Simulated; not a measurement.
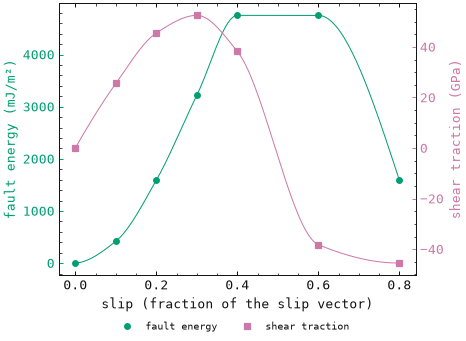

The plot gives the computed fault energy and shear traction against slip for Si₂W, space group I4/mmm (No. 139).

Structure:
```xyz
12
Lattice="-3.2290 0.0000 0.0000 0.0000 -3.2290 0.0000 0.0000 0.0000 15.7337" Properties=species:S:1:pos:R:3 pbc="T T T"
Si   -1.6145   -1.6145    4.5987
Si   -3.2290   -3.2290    0.6653
Si   -1.6145   -1.6145   12.4656
Si   -3.2290   -3.2290    8.5322
Si   -1.6145   -1.6145    7.2015
Si   -3.2290   -3.2290    3.2681
Si   -1.6145   -1.6145   15.0683
Si   -3.2290   -3.2290   11.1349
W    -1.6145   -1.6145    9.8335
W    -3.2290   -3.2290    5.9001
W    -1.6145   -1.6145    1.9667
W    -3.2290   -3.2290   13.7669
```

How it was computed, with an electronic-structure code: rigid slide of a crystal across a plane by tilting cell vector c, one fault a cell, unrelaxed, by plane-wave density functional theory with PAW datasets, free energies less that of the undisturbed cell; scalar-relativistic. Level: PBE, no spin polarisation.

- wave cutoff: 420 eV
- k mesh: 14×14×3
- occupations: Gaussian
- smearing width: 0.15 eV
- k shift: (0, 0, 0) (mesh steps)
- start: relaxed
- height of the cut: 0 (fraction of cell vector c)
- slip vector: (1, 0) (multiples of cell vectors a and b)

The points at slip 0.6 and 0.8 follow from computed ones by symmetry.

**How high is the barrier to slip, and is there a metastable fault?**

The highest fault energy among the points, a lower bound to the barrier to rigid slip along this vector, is 4750 mJ/m² at slip 0.4; no local minimum, hence no metastable fault, shows among the points.

**Read off the course of the shear traction.**

It goes from 0.00 GPa at slip 0.0 to −45.50 GPa at 0.8, not monotonically, with a high of 52.48 GPa at 0.3.

Timing: 5 of the runs behind this (PBE single point; inputs of 12 atoms) needed 19 to 57 s of wall time each (median 48 s), on 2 threads of virtual AMD Turin (Zen 5). Launch command: `dft run input.yaml --threads 2 --pin off --max-ram 5120MiB --backend cpu --events-out ev --progress --plain --runs-dir out`. The hosts were shared, so the times are rough. The program was a development build.
